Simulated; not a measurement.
# Fermi surface of BaGe in space group Cmcm

Input

```yaml
crystal:
  lattice:
    - [2.5285, -5.971, 0.0]
    - [2.5285, 5.971, 0.0]
    - [0.0, 0.0, 4.299]
  atoms:
    - { symbol: Ba, position: [0.86, 0.14, 0.75] }
    - { symbol: Ba, position: [0.14, 0.86, 0.25] }
    - { symbol: Ge, position: [0.564, 0.436, 0.75] }
    - { symbol: Ge, position: [0.436, 0.564, 0.25] }
basis:
  ecutwfc: 420
kpoints:
  mp_grid: { grid: [8, 8, 10] }
hamiltonian:
  xc: lda
scf:
  occupations: { method: gaussian, width: 0.05 }
output:
  forces: true
  eigenvalues: true
  eigenstates:
    nscf_kmesh: { grid: [18, 18, 20] }
    top_band: c6
    de_dk: true
    localisation: true
  stress: true
checkpoint:
  write: ck
  compress: false
  write_wavefunctions: false
  write_every: 100000
```

Launched as:

```sh
dft run input.yaml --threads 1 --pin off --max-ram 3072MiB --backend cpu --events-out ev --progress --plain --runs-dir out
```

All numbers here come from DFT LDA, scalar-relativistic, plane waves, PAW; levels and slopes on a dense k mesh at the converged density. No spin polarisation. Mesh 18×18×20, interpolated with the band slopes. Cell and positions as given, without relaxation.

Part 1: The sheets

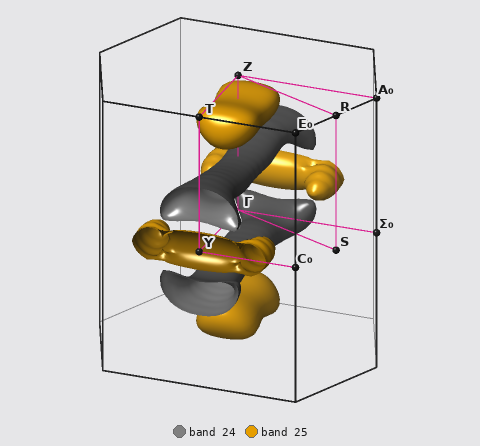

Fermi surface of this crystal. Each colour is one band. The brighter face of a sheet looks towards empty states.

> Describe the Fermi surface sheet by sheet.

Two bands cross the Fermi level.

Band 24: two open hole tubes parallel to Γ–Y.
Band 25: one electron pocket centred at Y (1.3 % of the zone) and two electron pockets on the Γ–Z line (each 1.2 % of the zone).
A pocket cut by a face of the zone is counted once with the part on the opposite face.

Part 2: Speeds

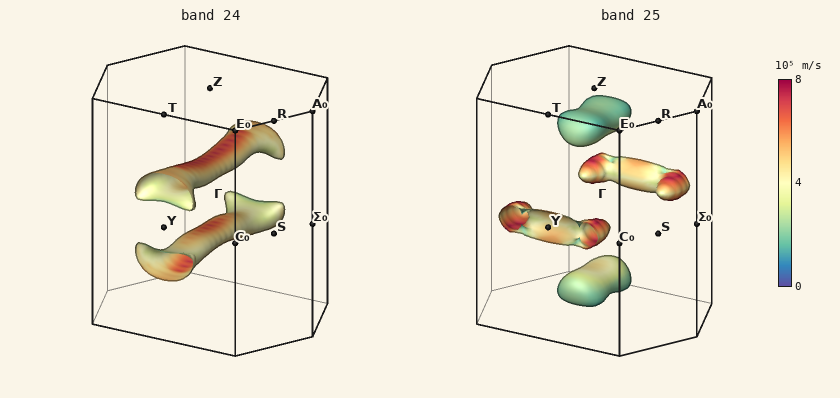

Fermi surface of this crystal, coloured by the Fermi speed.

> Give the range and mean of the Fermi speed for each band.

Band 24: 2.9 to 6.9 × 10⁵ m/s over most of the sheet, 4.6 × 10⁵ m/s on average over states. Band 25: 1.7 to 7.4 × 10⁵ m/s over most of the sheet, 3.0 × 10⁵ m/s on average over states.

> Which of these bands adds most to the density of states at the Fermi level?

Band 25, with 0.82 of 1.3 states/eV per cell.

Part 3: Quantum oscillations

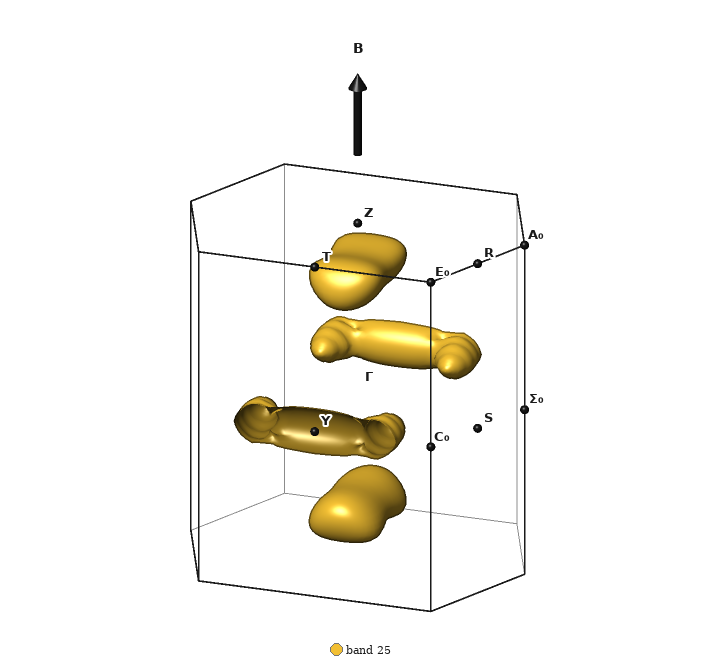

A band of this crystal with a closed pocket at the Fermi level (other bands may have more); the arrow B points along [001]. One band is drawn. The brighter face of a sheet looks towards empty states. Conventional cell: a = 5.06 Å, b = 11.94 Å, c = 4.30 Å, α = 90.00°, β = 90.00°, γ = 90.00°.

> Estimate the largest cross-section normal to [001], and the quantum-oscillation frequency for a field along [001], of the pocket of band 25 at Y.

The electron pocket of band 25 at Y: about 0.18 Å⁻², so F = ħA/2πe ≈ 1.9 kT; it holds 0.025 electrons per cell.

Part 4: Cuts and bands

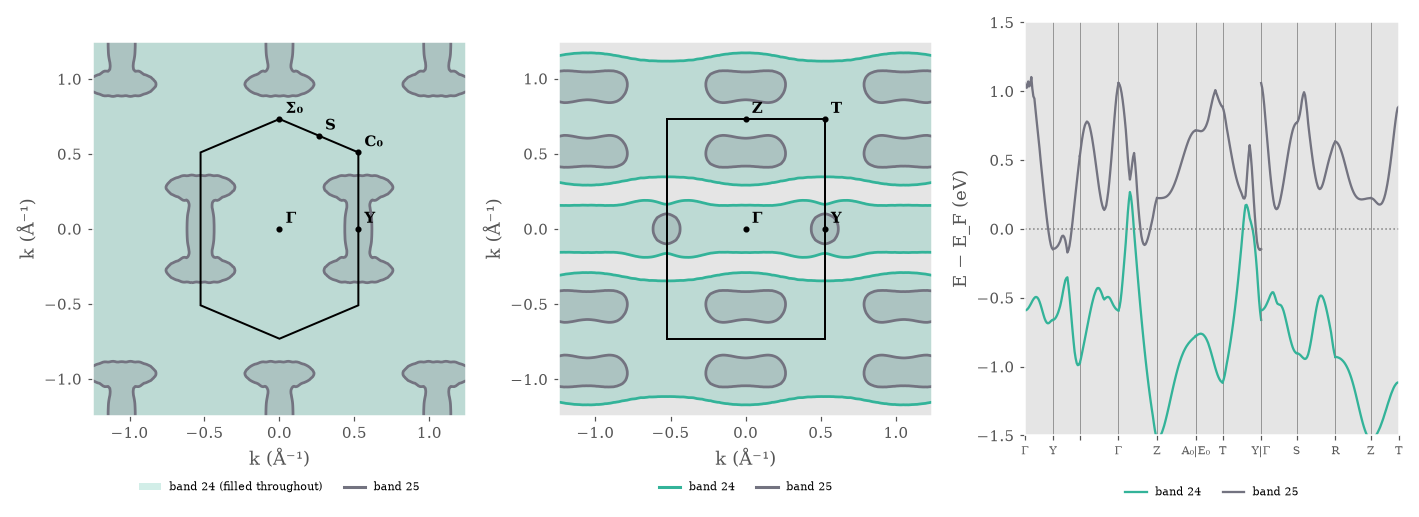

This crystal: cuts through the Fermi surface in the plane through Γ, Y and S and the plane through Γ, Y and T, filled states shaded, and the bands that cross the Fermi level.

> For each band, read its level at the labelled points (eV from the Fermi level).

```
   band      Γ      Y      T      Z      S      R
band 24  −0.59  −0.66  −1.12  below  −0.90  −0.93
band 25  +1.06  −0.15  +0.89  +0.22  +0.77  +0.63
```

Negative values are filled states; "above" and "below" lie outside the plotted window.

Spin-orbit coupling is left out; with Ba it can split, shift or remove sheets. Necks and pockets thinner than about two mesh steps aren't resolved, so separate pockets may in truth be joined.

Cost: 3.4 min on 1 thread of AMD EPYC 7R43 64-Core Processor (Zen 3), on a shared host, peak memory 1.9 GiB.
